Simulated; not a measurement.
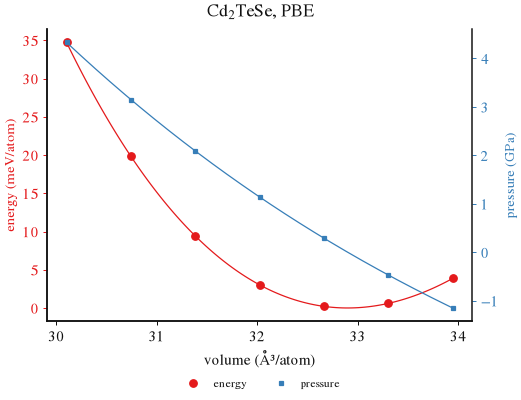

The plot gives the computed energy and pressure against volume for Cd₂TeSe, space group P-4m2 (No. 115).

Cell as given: a = 4.500 Å, b = 4.500 Å, c = 6.326 Å, α = 90.00°, β = 90.00°, γ = 90.00°; 4 atoms.

Calculation: all-electron LAPW DFT, no spin polarisation; energies at scaled volumes of the given cell, shape and fractions fixed, counted from the fit's minimum, third-order Birch-Murnaghan fit. Level: PBE.

| setting | value |
| --- | --- |
| k mesh | 6×6×4 |
| occupations | Fermi–Dirac |
| smearing width | 0.05 eV |
| potentials | all electron LAPW, scalar relativistic |
| program settings | basis error eV/atom 0.001 |

Give the fitted equation-of-state parameters.

A third-order Birch–Murnaghan fit gives V0 = 32.90 Å³/atom, B0 = 39.5 GPa and B′ = 4.7.

How does the pressure vary with volume?

It falls from 4.33 GPa at volume 30.10 Å³/atom to −1.15 GPa at 33.95 Å³/atom, and changes sign near 32.91 Å³/atom.

Note: shape and atomic fractions are frozen while scaling, which makes layered, chain and framework solids too stiff.

The computed values:

```
volume (Å³/atom)  energy (meV/atom)  pressure (GPa)
           30.10              34.73            4.33
           30.74              19.83            3.15
           31.39               9.42            2.09
           32.03               3.02            1.14
           32.67               0.21            0.29
           33.31               0.60           -0.47
           33.95               3.87           -1.15
```

Cost: the PBE equation of state behind this (4 atoms in its input) took 2.5 min on 2 threads of Intel Xeon 6975P-C (Granite Rapids). The host was shared, so the time is rough. The program was a development build.
